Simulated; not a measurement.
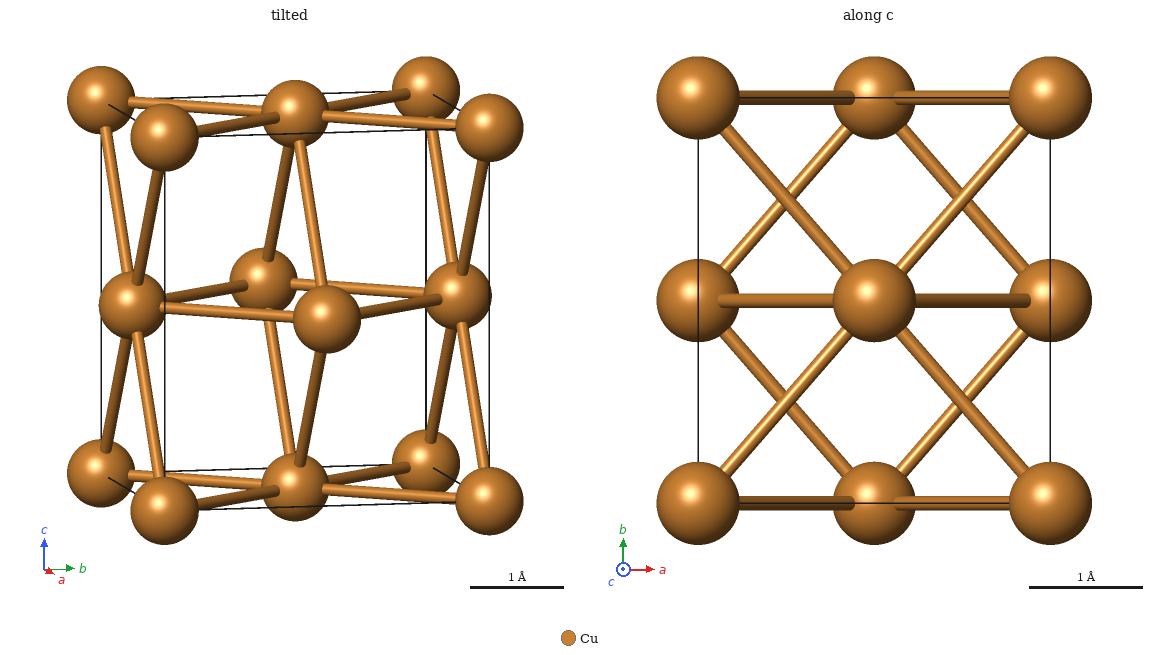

The crystal in a ball-and-stick representation, seen slightly off an axis and along the c axis. The parallelepiped is the conventional unit cell.

Cu, space group Fmmm (No. 69), a = 3.14 Å, b = 3.62 Å, c = 4.09 Å, α = 90.00°, β = 90.00°, γ = 90.00°.

Results below were computed with DFT PBE, scalar-relativistic, plane waves, PAW; the settings were wavefunction cutoff 420 eV, k-points about 0.14 Å⁻¹ apart, Gaussian smearing of 0.15 eV, no spin polarisation.

Metal or not?

Answer. A metal: bands cross the Fermi level.

What is the pressure at this volume?

Answer. The computed pressure is 6.5 GPa (compressed: it would expand). The stress isn't hydrostatic: its largest component is 14.4 GPa in size.

It derives from a structure as deposited in the Crystallography Open Database. The cell was then strained or its atoms displaced on purpose. The program was used for an electronic-structure calculation on it.

At this level of theory the run's own cell isn't at rest (compressed, at 7 GPa), so its distances can differ from those at equilibrium, the more so the softer the solid.

Timing: the PBE single point behind this took 21 s on one thread of Intel Xeon Platinum 8259CL (Skylake/Cascade Lake), with a peak memory of 0.58 GiB. Command: `dft run input.yaml --threads 1 --pin off --max-ram 2560MiB --backend cpu --events-out ev --progress --plain --runs-dir out`. The host was shared with other jobs. The program was a development build.
